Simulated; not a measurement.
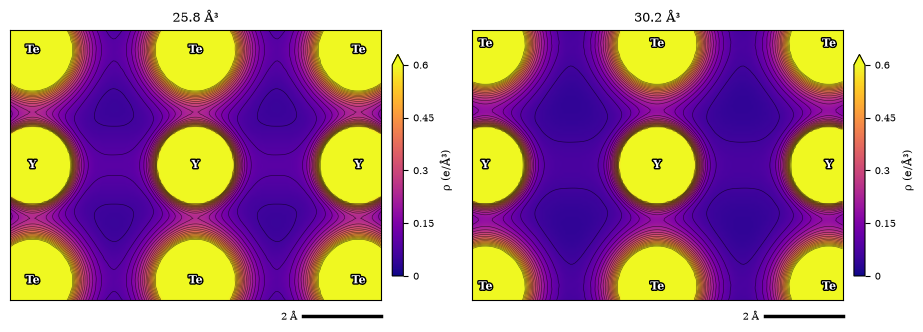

YTe. The valence electron density of cells scaled evenly to different volumes (given per atom above each panel), on the (101̄) plane of each (indices in the axes of the cell below), at one length scale and on one colour scale.

Computed without spin polarisation.

Theory: DFT PBE, scalar-relativistic, plane waves, PAW.

The largest cell:

```
Y Te
1.0
     0.00000    3.11454    3.11454
     3.11454    0.00000    3.11454
     3.11454    3.11454    0.00000
Y Te
1 1
Direct
  0.00000 0.00000 0.00000
  0.50000 0.50000 0.50000
```

| volume (Å³/atom) | Y–Te contact in the plane (Å) | ρ at its midpoint (e/Å³) | pressure (GPa) | 
| --- | --- | --- | --- |
| 25.81 | 2.955 | 0.260 | 10.5 | 
| 29.33 | 3.084 | ? | ? | 
| 30.21 | 3.115 | 0.207 | −1.7 | 

Question: Estimate the missing row, and compare with the calculation.

Answer: Over the known rows ln ρ falls by 1.42 per Å of Y–Te distance (the line through the two), which gives 0.216 e/Å³ at 3.084 Å; the calculation gives 0.216 e/Å³. For the pressure, a straight line in volume between the neighbouring rows gives 0.7 GPa; the calculation gives 0.0, lower because pressure rises ever faster on compression.

Time and hardware: 3 timed runs behind this (PBE single point; inputs of 2 atoms) needed 4.7 to 21 s of wall time each, on one thread of Arm Neoverse V1. Launch command: `dft run input.yaml --threads 1 --pin off --max-ram 2560MiB --backend cpu --events-out ev --progress --plain --runs-dir out`. The hosts were shared with other jobs. The program was a development build.
